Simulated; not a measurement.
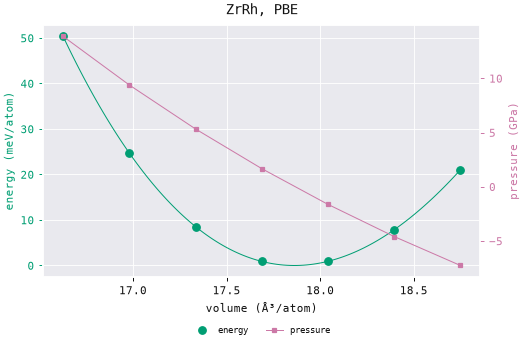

Method: plane-wave DFT, no spin polarisation; energies at scaled volumes of the given cell, shape and fractions fixed, counted from the fit's minimum, third-order Birch-Murnaghan fit. Level: PBE.

```
       setting        value
        k mesh        8×8×8
   occupations  Fermi–Dirac
smearing width      0.05 eV
    potentials   built-in PAW
   wave cutoff       420 eV
density cutoff      1680 eV
```

Starting cell:
```cif
data_structure
_symmetry_space_group_name_H-M 'P 1'
_symmetry_Int_Tables_number 1
_cell_length_a 3.2827
_cell_length_b 3.2827
_cell_length_c 3.2827
_cell_angle_alpha 90.000
_cell_angle_beta 90.000
_cell_angle_gamma 90.000
_cell_volume 35.38
loop_
_atom_site_label
_atom_site_type_symbol
_atom_site_fract_x
_atom_site_fract_y
_atom_site_fract_z
_atom_site_occupancy
Rh1 Rh 0.00000 0.00000 0.00000 1
Zr1 Zr 0.50000 0.50000 0.50000 1
```

Figure. Energy and pressure against volume for ZrRh, space group Pm-3m (No. 221).

A third-order Birch–Murnaghan fit gives V0 = 17.86 Å³/atom, B0 = 167 GPa and B′ = 4.2. The energy is 50.35 meV/atom at volume 16.63 Å³/atom and 21.03 meV/atom at 18.75 Å³/atom; the lowest computed point is at volume 17.69 Å³/atom (0.89 meV/atom), in a single well. The pressure falls from 13.88 GPa at volume 16.63 Å³/atom to −7.27 GPa at 18.75 Å³/atom, and changes sign near 17.87 Å³/atom.

The PBE equation of state behind this (2 atoms in its input) took 4.5 s of wall time on 2 threads of Arm Neoverse V2. The host was shared with other jobs. The program was a development build.
